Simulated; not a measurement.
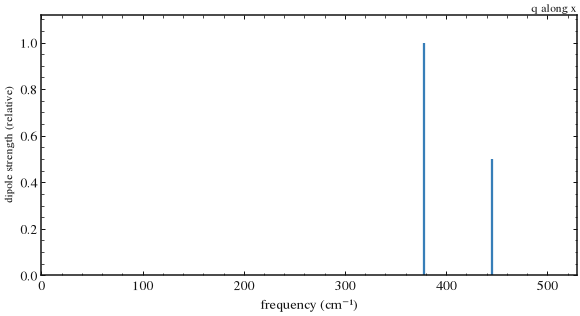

The plot gives the computed polar optical modes, transverse and longitudinal, approaching the zone centre along x for MgSe, space group Fm-3m (No. 225). The spectrum is scaled to its strongest line.

Starting cell:
```yaml
crystal:
  lattice:
    - [0.00000, 2.43306, 2.43306]
    - [2.43306, 0.00000, 2.43306]
    - [2.43306, 2.43306, 0.00000]
  atoms:
    - { symbol: Mg, position: [0.00000, 0.00000, 0.00000] }
    - { symbol: Se, position: [0.50000, 0.50000, 0.50000] }
```

Calculation: optical phonons of an insulator on the approach to the zone centre along x, y and z with the field of polar modes, imaginary frequencies are negative; plane waves with PAW datasets. Level: LDA, no spin polarisation.

wave cutoff 420 eV; k mesh 10×10×10; occupations fixed; pressure 40 GPa.

Which of the stronger lines are transverse and which longitudinal?

The transverse (TO, twofold) lines lie at 378.2 and the longitudinal (LO) ones at 445.6 cm⁻¹, the same along x, y and z by the cubic symmetry.

The computed values:

```json
{"at": "x", "frequency (cm⁻¹)": "378.2", "degeneracy": "2", "dipole strength ((D/Å)²/amu)": "10.3"}
{"at": "x", "frequency (cm⁻¹)": "445.6", "degeneracy": "1", "dipole strength ((D/Å)²/amu)": "5.13"}
```

The LDA phonon run behind this took 97 s of wall time on one thread (processor not recorded). The command was `dft run input.yaml --threads 1 --pin off --max-ram 1228MiB --backend cpu --events-out ev --progress --plain --runs-dir out`. The program was a development build.
